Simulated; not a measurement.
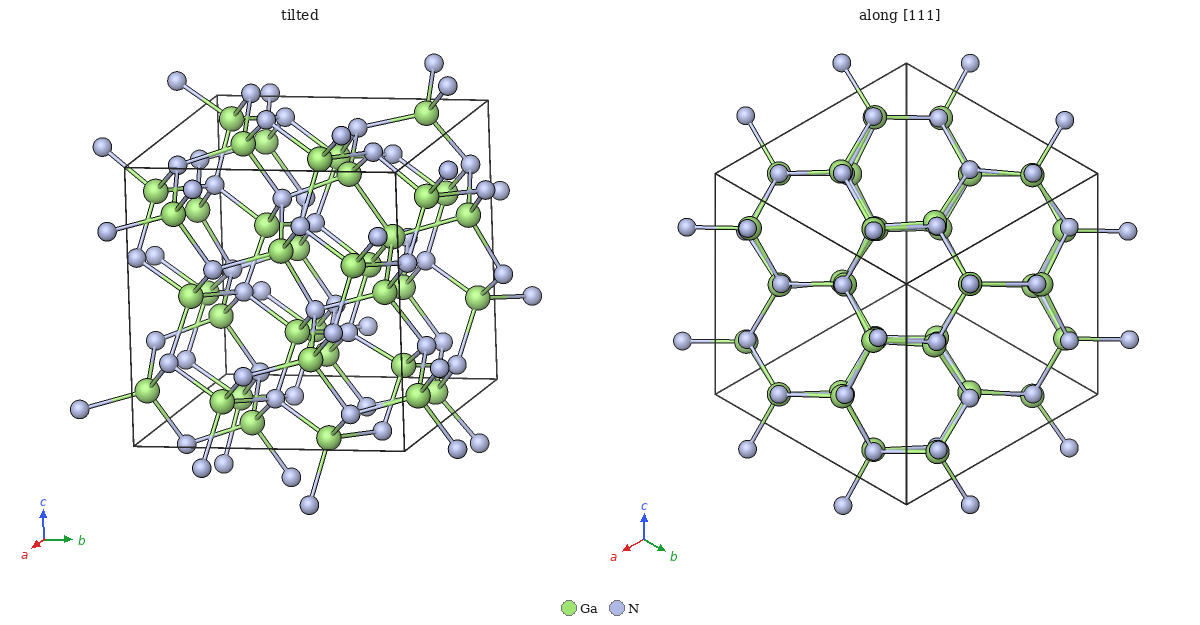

A ball-and-stick rendering, viewed slightly off an axis and along [111]. The simulation cell is drawn as a box. Some neighbours outside the box are added. Cell: a = 8.302 Å, b = 8.302 Å, c = 8.302 Å, α = 84.36°, β = 84.36°, γ = 84.36°.

- The material is Ga25N23.
- The space group is R3 (No. 146); the lattice is rhombohedral (trigonal R).
- The cell has 48 atoms, namely 25 Ga, 23 N.
- About every N there are four Ga in a distorted tetrahedral arrangement at about 1.9 to 2.0 Å.
- Counting atoms within bonding range gives coordination numbers of Ga 4.
- The bonds build a three-dimensional framework.

Source of the structure: a structure listed in the Materials Project, repeated into a supercell with a point defect put in. The atoms were relaxed in a fixed cell with DFT PBE, scalar-relativistic, plane waves, PAW.

A run of the PBE relaxation behind this (48 atoms in its input) needed 5.1 min on 4 threads of Arm Neoverse V1, with a peak memory of 3.3 GiB. The host was shared, and the program was a development build.
